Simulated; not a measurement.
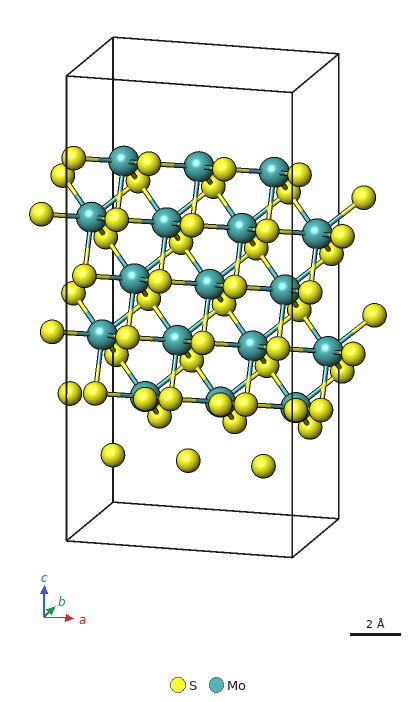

Figure 1. The structure as given in the input (ball-and-stick view of the 3 × 1 repeat of the cell, with the vacuum cut short, seen slightly off an axis; bonded neighbours outside the cell are drawn too). An atom can appear more than once, as a periodic image.

**Run report: MoS$_{2}$, single-point calculation (part 1 of 2)**

The run: single-point calculation of MoS$_{2}$ (slab, 15 atoms in the cell). Method and program: DFT PBEsol, scalar-relativistic, plane waves, PAW, no spin polarisation.

The structure derives from an entry of the Crystallography Open Database. It belongs to a series of runs on one base structure; here: vacuum: 22. Figures and captions count atoms from 1; the log counts them from 0 in places.

**Input file**
```yaml
crystal:
  lattice:
    - [3.1431208307, 0.0, 0.0]
    - [0.0, 6.5400925761, 0.0]
    - [0.0, 0.0, 34.2110174743]
  atoms:
    - { symbol: S, position: [0.5, 0.1903528276, 0.3215338453] }
    - { symbol: Mo, position: [0.5, 0.8845106962, 0.3598594888] }
    - { symbol: S, position: [0.0, 0.6170850351, 0.372700316] }
    - { symbol: S, position: [0.0, 0.07486815, 0.397975305] }
    - { symbol: Mo, position: [0.0, 0.7690260186, 0.4363009485] }
    - { symbol: S, position: [0.5, 0.5016003575, 0.4491417757] }
    - { symbol: S, position: [0.5, 0.9593834724, 0.4744167647] }
    - { symbol: Mo, position: [0.5, 0.653541341, 0.5127424082] }
    - { symbol: S, position: [0.0, 0.3861156799, 0.5255832353] }
    - { symbol: S, position: [0.0, 0.8438987947, 0.5508582243] }
    - { symbol: Mo, position: [0.0, 0.5380566634, 0.5891838679] }
    - { symbol: S, position: [0.5, 0.2706310022, 0.602024695] }
    - { symbol: S, position: [0.5, 0.7284141171, 0.627299684] }
    - { symbol: Mo, position: [0.5, 0.4225719858, 0.6656253276] }
    - { symbol: S, position: [0.0, 0.1551463246, 0.6784661547] }
basis:
  ecutwfc: 420
kpoints:
  mp_grid: { grid: [8, 4, 1] }
hamiltonian:
  xc: pbesol
scf:
  occupations: { method: gaussian, width: 0.05 }
output:
  forces: true
  stress: true
  eigenvalues: true
  write_density: true
  write_potential: true
  elf: true
  volumetric_format: npy
efield:
  axis: 3
  dipole_correction: true
  ramp_width: 0.04
```

Run as:
```bash
dft run input.yaml --threads 2 --pin off --max-ram 5120MiB --backend cpu --events-out ev --progress --plain --runs-dir out
```

**The program's output**
```
Engine: dft, aarch64-unknown-linux-gnu
Pseudopotentials: kind: paw
Pseudopotential: S, paw, valence charge 6, recommended cutoff 420 eV (normal), S.paw
Pseudopotential: Mo, paw, valence charge 14, recommended cutoff 420 eV (normal), Mo.paw
Functional definition: PBEsol
  exchange = pbesol_x
  correlation = pbesol_c
Crystal: 15 atoms, lattice volume = 703.252 Å³
Basis set: ecut = 420 eV, 13721 PW (Γ), exchange–correlation on 48×90×480 points (8 copies of the dense FFT grid, shifted against one another)
Bands: 80, of which v1, the nominal top of the filled ones, is band 65 counted from 1 (64 counted from 0)
Symmetry: 2 space group operations
Space group: Pm (ITA 6), of the structure as read, at distance tolerance 8.9e-5 Å
k-points: 15 of 32 (time reversal used)
Non-local potential: S, projectors of the file, l = 0: 2, l = 1: 2, l = 2: 2
Non-local potential: Mo, projectors of the file, l = 0: 3, l = 1: 2, l = 2: 2, l = 3: 1
PAW form: soft (Blöchl's): semilocal exchange-correlation on the pseudo side does not see the compensation charge
PAW frozen core: S, regenerated for the run's functional, and the local potential with it (the file was generated under x = pbe(κ = 0.804, μ = 0.2195149727645171), c = pbe(β = 0.06672455060314922))
PAW frozen core: Mo, regenerated for the run's functional, and the local potential with it (the file was generated under x = pbe(κ = 0.804, μ = 0.2195149727645171), c = pbe(β = 0.06672455060314922))
PAW one-centre angular grid: S, 110 points (default); XC on 64 Gauss nodes
PAW one-centre angular grid: Mo, 590 points (default); XC on 64 Gauss nodes
Initial density: superposition of atomic densities (neutral atoms: chi_scale 0, normalization atom), corrected by the library's trained network
Initial wavefunctions: pseudopotential atomic-orbital guess
Functional: x = pbesol(κ = 0.804, μ = 0.12345679012345678), c = pbesol(β = 0.046)
SCF iter   1: F=—  HF=-33344.949677 eV  |F-HF|=—  |Δ(HF+E_count)|=         —  Δρ=6.61e-3  dr2=2.67e0  ethr=1.77e-3  p=0.121 e·Å  D=3.12e-2 V/Å  ΔV_dip=-1.07 eV  dr2_dipole=7.09e-1  V_vac-E_F(+/−)=4.41/5.48 eV  ⟨swp⟩=8.1  Hψ=5590  notcnv=0  defer=22
efield: sawtooth ramp at fractional position 0.9800 (placed from the atoms, in the widest stretch of the axis that holds none; the zero of the levels goes with the place), width 0.0400; the density the first Hamiltonian is built on has a dipole p = 0.121 e·Å; the dipole correction subtracts the counter field D = 3.12e-2 V/Å, which shifts the + side's vacuum level by -1.07 eV against the − side's; the planar-averaged density in the ramp window peaks in size at 8.8e-7 e/Å³
preconditioner: auto → LDOS  [metal: Δε(μ)=0.050 eV  Ē_g=7.233 eV  σ=0.050 eV  W_gap=0.50  n_scr=88 (ndim 8)  ℏωp=13.3 eV  f_vac=0.570  D(μ)=2.00/eV (n_scr^D=6)  β→1.0]
SCF iter   2: F=—  HF=-33345.123230 eV  |F-HF|=—  |Δ(HF+E_count)|=   1.74e-1  Δρ=9.89e-3  dr2=8.73e0  ethr=1.77e-3  p=0.141 e·Å  D=3.63e-2 V/Å  ΔV_dip=-1.24 eV  dr2_dipole=2.60e0  V_vac-E_F(+/−)=4.73/5.97 eV  ⟨swp⟩=3.0  Hψ=1826  notcnv=0  defer=121  recentre
SCF iter   3: F=—  HF=-33344.866212 eV  |F-HF|=—  |Δ(HF+E_count)|=   2.57e-1  Δρ=3.48e-3  dr2=1.14e0  ethr=1.77e-3  p=0.129 e·Å  D=3.32e-2 V/Å  ΔV_dip=-1.14 eV  dr2_dipole=4.82e-1  V_vac-E_F(+/−)=4.55/5.68 eV  ⟨swp⟩=2.5  Hψ=2102  notcnv=0  defer=64
SCF iter   4: F=—  HF=-33344.848530 eV  |F-HF|=—  |Δ(HF+E_count)|=   1.77e-2  Δρ=2.05e-3  dr2=4.16e-1  ethr=8.76e-4  p=0.120 e·Å  D=3.09e-2 V/Å  ΔV_dip=-1.06 eV  dr2_dipole=1.70e-1  V_vac-E_F(+/−)=4.70/5.75 eV  ⟨swp⟩=1.1  Hψ=1156  notcnv=0  defer=62
SCF iter   5: F=—  HF=-33344.840748 eV  |F-HF|=—  |Δ(HF+E_count)|=   7.78e-3  Δρ=1.03e-3  dr2=1.17e-1  ethr=3.20e-4  p=0.120 e·Å  D=3.10e-2 V/Å  ΔV_dip=-1.06 eV  dr2_dipole=5.93e-2  V_vac-E_F(+/−)=4.71/5.77 eV  ⟨swp⟩=1.7  Hψ=1105  notcnv=0  defer=124
SCF iter   6: F=—  HF=-33344.840658 eV  |F-HF|=—  |Δ(HF+E_count)|=   8.96e-5  Δρ=8.54e-4  dr2=9.79e-2  ethr=9.01e-5  p=0.114 e·Å  D=2.93e-2 V/Å  ΔV_dip=-1.00 eV  dr2_dipole=4.36e-2  V_vac-E_F(+/−)=4.76/5.77 eV  ⟨swp⟩=1.3  Hψ=1113  notcnv=0  defer=129
SCF iter   7: F=—  HF=-33344.840162 eV  |F-HF|=—  |Δ(HF+E_count)|=   4.96e-4  Δρ=4.49e-4  dr2=2.48e-2  ethr=7.53e-5  p=0.115 e·Å  D=2.96e-2 V/Å  ΔV_dip=-1.01 eV  dr2_dipole=1.03e-2  V_vac-E_F(+/−)=4.76/5.77 eV  ⟨swp⟩=1.2  Hψ=1174  notcnv=0  defer=129
SCF iter   8: F=—  HF=-33344.839759 eV  |F-HF|=—  |Δ(HF+E_count)|=   4.04e-4  Δρ=1.80e-4  dr2=3.17e-3  ethr=1.91e-5  p=0.115 e·Å  D=2.96e-2 V/Å  ΔV_dip=-1.01 eV  dr2_dipole=1.31e-3  V_vac-E_F(+/−)=4.75/5.77 eV  ⟨swp⟩=1.7  Hψ=1232  notcnv=0  defer=129
SCF iter   9: F=—  HF=-33344.839671 eV  |F-HF|=—  |Δ(HF+E_count)|=   8.76e-5  Δρ=5.36e-5  dr2=6.89e-5  ethr=2.44e-6  p=0.115 e·Å  D=2.96e-2 V/Å  ΔV_dip=-1.01 eV  dr2_dipole=1.25e-5  V_vac-E_F(+/−)=4.75/5.76 eV  ⟨swp⟩=2.0  Hψ=1433  notcnv=0  defer=129
SCF iter  10: F=—  HF=-33344.839756 eV  |F-HF|=—  |Δ(HF+E_count)|=   8.48e-5  Δρ=4.15e-5  dr2=8.89e-5  ethr=5.30e-8  p=0.115 e·Å  D=2.96e-2 V/Å  ΔV_dip=-1.01 eV  dr2_dipole=3.17e-5  V_vac-E_F(+/−)=4.75/5.76 eV  ⟨swp⟩=2.0  Hψ=1582  notcnv=0  defer=130
SCF iter  11: F=—  HF=-33344.839760 eV  |F-HF|=—  |Δ(HF+E_count)|=   3.41e-6  Δρ=2.00e-5  dr2=1.32e-5  ethr=5.30e-8  p=0.115 e·Å  D=2.96e-2 V/Å  ΔV_dip=-1.01 eV  dr2_dipole=3.37e-6  V_vac-E_F(+/−)=4.75/5.76 eV  ⟨swp⟩=1.9  Hψ=1262  notcnv=0  defer=130
SCF iter  12: F=—  HF=-33344.839761 eV  |F-HF|=—  |Δ(HF+E_count)|=   1.52e-6  Δρ=7.59e-6  dr2=8.24e-7  ethr=1.01e-8  p=0.115 e·Å  D=2.96e-2 V/Å  ΔV_dip=-1.01 eV  dr2_dipole=2.27e-7  V_vac-E_F(+/−)=4.75/5.76 eV  ⟨swp⟩=1.9  Hψ=1287  notcnv=0  defer=130
SCF iter  13: F=—  HF=-33344.839762 eV  |F-HF|=—  |Δ(HF+E_count)|=   9.38e-7  Δρ=4.04e-6  dr2=2.32e-7  ethr=6.34e-10  p=0.115 e·Å  D=2.96e-2 V/Å  ΔV_dip=-1.01 eV  dr2_dipole=1.25e-8  V_vac-E_F(+/−)=4.75/5.76 eV  ⟨swp⟩=2.1  Hψ=1603  notcnv=0  defer=130
SCF iter  14: F=-33344.839762 eV  HF=-33344.839762 eV  |F-HF|=5.31e-8  |Δ(HF+E_count)|=   3.31e-7  Δρ=1.99e-6  dr2=9.05e-8  ethr=7.69e-11  p=0.115 e·Å  D=2.96e-2 V/Å  ΔV_dip=-1.01 eV  dr2_dipole=1.35e-8  V_vac-E_F(+/−)=4.75/5.76 eV  ⟨swp⟩=18.7  Hψ=10264  notcnv=0
SCF 1 converged in 14 iterations: F = -33344.839762 eV  dr2 = 9.05e-8
  greatest PAW one-centre occupation: 0.999 electrons in one spin orbital (limit 2), on the Mo atom at site 10 (counted from 0), in its partial waves of l = 0
```

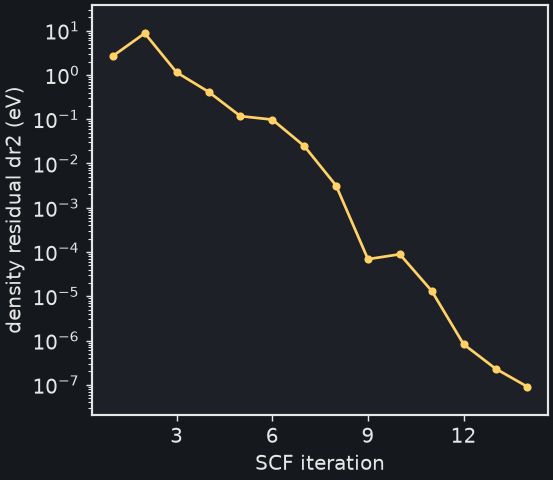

Figure 2. Convergence of the self-consistent field: density residual dr2 against the SCF iteration. The residual comes down, with one marked jump up, by a factor of about 3, at step 2.

```
WARN: The output density's exchange-correlation potential varies sharply where the density is thin. Do not read a vacuum level from v_tot or v_xc, or from such a field of the output density. On a cell that repeats whose density bears no net charge and no dipole along the vacuum's axis use v_es (v_loc + v_h of the components); under efield.dipole_correction with no amplitude use v_es + v_field, which holds any external_charges[].barrier, or the levels of the report's work_function block, which leave it out; under a non-zero efield.amplitude the vacuum is tilted and has no level; on a cell that repeats and bears such a dipole with no correction it is tilted too, and efield.dipole_correction with no amplitude gives each side of its ramp a level where efield: is served; in a cell that repeats whose density bears a net charge (total_charge, or a fill off its count) it is curved and has none; of a slab under crystal.periodic whose density bears no net charge use v_es, which has a level on each side, short of where the two are joined; of another it falls or rises all the way out and has none; of a slab beside external_charges read slab_vacuum_level instead, which it has where they leave it neutral. The grid or the basis barely resolves most such structure, and the values can differ between equally converged runs; as a rule a tighter scf.convergence.dr2_threshold does not remove it. Where the density itself ripples (under the LDA too) a higher basis.ecutwfc lessens it. The files hold the spikes' plane waves up to the density's cutoff. Files: v_tot_of_output_density and the like, and their columns of v_z.tsv (output.write_potential); v_xc_of_output_density and the like, and their columns of v_comp_z.tsv (output.write_potential_components). Measured: with its Gaussian average of σ = 0.25 Å subtracted twice, the exchange-correlation potential is over 0.1 eV at 14 of the grid points where the equally averaged density (valence and model cores) is under 1e-3 e/Å³, and 0.116 eV at the most among them, at an averaged density of 8.2e-4 e/Å³. The input density's (outcome.potential() and, of a run that writes arrays, v_tot and v_xc) is over 0.1 eV, so measured, at 280 points of its own thin density, 0.142 eV at the most. See output.write_potential in the manual, Limitations
SCF converged after 14 iterations
Free energy (F): -33344.839762 eV
Harris-Foulkes:  -33344.839762 eV  (|F-HF|=5.31e-8)
Internal energy: -33344.827662 eV  (E = F + TS)
E sigma→0 (E₀):  -33344.833712 eV
Entropy (-TS):   -0.012101 eV (-0.807 meV/atom)
Fermi energy:    0.835754 eV
Dipole field:    D = 0.029691 V/Å  (p = 0.115394 e·Å, saw-weighted, corrected)
Work function:   Φ+ = 4.7503 eV   Φ− = 5.7661 eV
Levels:          The Fermi level and band energies are counted from a zero that moves with the ramp; work functions are not
--- Per-component energies (eV) ---
  E_band       = -2052.944216
  E_kinetic    = 3266.753414
  E_local      = -171900.894077  (includes V_loc(G=0)·N_el)
  E_nonlocal   = 1009.821123
  E_hartree    = 84178.199351
  E_xc         = -1868.746193
  E_vxc        = -2010.008731  (∫ρ·V_xc dr)
  E_paw        = -21559.766857  (= ΣΔE_a)
  E_vpaw       = -774.130376  (= ΣTr[D̂ρ^β])
  E_aug_tail   = 0.000160  (compensation charges beyond the density's cutoff)
  E_efield     = 0.001713  (sawtooth field / dipole correction)
  E_vefield    = -0.902614  (∫n·V_field dr)
  E_ewald      = 73528.137715
  E_core_change = 1.665990  (= ΣΔE_core)
  E_smearing   = -0.012101  (= −TS)
  E_closure    = 0.000000  (closes the sum)
  Σ components = -33344.839762   (vs F -33344.839762, Δ=0.00e0)
--- Forces (eV/Å), atoms counted from 1 ---
  atom   1  S      0.00000000    -1.68506330     0.02444423
  atom   2  Mo     0.00000000     2.60113411     1.12220149
  atom   3  S      0.00000000    -0.12512472    -1.04620540
  atom   4  S      0.00000000    -0.69964329    -0.29190289
  atom   5  Mo     0.00000000    -0.08831998     0.25737777
  atom   6  S      0.00000000    -0.01815492     0.02800091
  atom   7  S      0.00000000     0.04803915    -0.06840803
  atom   8  Mo     0.00000000    -0.00391729    -0.01286462
  atom   9  S      0.00000000    -0.03813693     0.00760798
  atom  10  S      0.00000000     0.00643343    -0.02663614
  atom  11  Mo     0.00000000     0.13186646     0.07702921
  atom  12  S      0.00000000     0.37700861     0.86751343
  atom  13  S      0.00000000    -0.17862109     0.86269571
  atom  14  Mo     0.00000000    -2.49930602    -2.24359276
  atom  15  S      0.00000000     2.17175098     0.44263249
  max |Σ_I F_I| component: 1.07e-4 eV/Å
--- Stress (GPa, compression-positive) ---
       -1.796782       0.000000       0.000000
        0.000000      -2.097276       0.228009
        0.000000       0.228009      -0.806380
  P = ⅓ Tr σ = -1.5668 GPa (-15.668 kbar)
--- Band table (eV; the first three rows and the last of 15) ---
```

The PBEsol single point behind this (15 atoms in its input) took 72 s of wall time on 2 threads of Arm Neoverse V2, with a peak memory of 1.3 GiB. The host was shared, and the program was a development build.
